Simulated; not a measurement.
System: SiC.

The calculation's input:

```
crystal:
  lattice:
    - [0.0, 2.2325986101, 2.0692377362]
    - [2.2325986101, 0.0, 2.0692377362]
    - [2.2325986101, 2.2325986101, 0.0]
  atoms:
    - { symbol: Si, position: [0.0, 0.0, 0.0] }
    - { symbol: C, position: [0.75, 0.75, 0.75] }
basis:
  ecutwfc: 500
kpoints:
  mp_grid: { grid: [10, 10, 10] }
hamiltonian:
  xc: r2scan
scf:
  occupations: { method: gaussian, width: 0.05 }
output:
  forces: true
  stress: true
  eigenvalues: true
  write_density: true
  write_potential: true
  elf: true
  volumetric_format: npy
```

Command:

```sh
dft run input.yaml --threads 2 --pin off --max-ram 5120MiB --backend cpu --events-out ev --progress --plain --runs-dir out
```

Below, planes, directions and counts refer to the conventional cell (a = 3.16 Å, b = 3.16 Å, c = 4.14 Å, α = 90.00°, β = 90.00°, γ = 90.00°).

Space group I-4m2; changed on purpose from its base cell (strain +0.025 along x and y, -0.050 along z, atoms carried along).

These are results of DFT r2SCAN, scalar-relativistic, plane waves, PAW, not measurements.

Question: What will maps of the valence pseudo-density and electron localisation function show?

Answer: Si–C (1.89 Å): ρ at the midpoint is about 0.9 e/Å³; the ELF peaks at about 0.95 between the atoms; localised, covalent bonding.

Question: Does the calculation give a band gap?

Answer: It is gapped, with a Kohn–Sham gap of 0.95 eV at the computed k-points (the band edges may lie off the mesh, which would make the gap smaller).

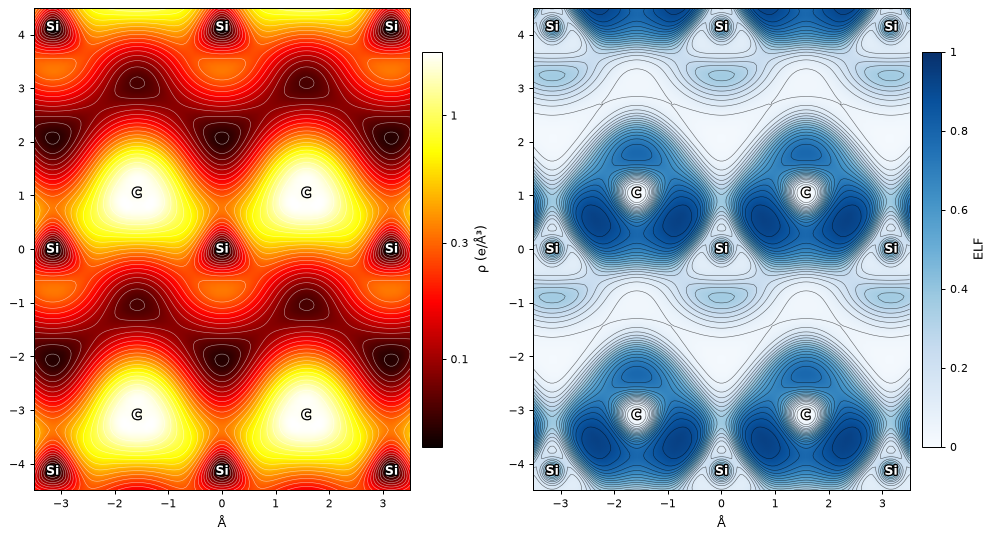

Computed valence pseudo-density and electron localisation function on the (010) plane of the conventional cell, in this order. 

Core electrons are frozen (PAW), and the valence fields are smoothed inside the atomic spheres.

Cost: the r2SCAN single point behind this (2 atoms in its input) took 2.6 s of wall time on 2 threads of Arm Neoverse V2, with a peak memory of 0.36 GiB. The host was shared, so the time is rough. The program was a development build.
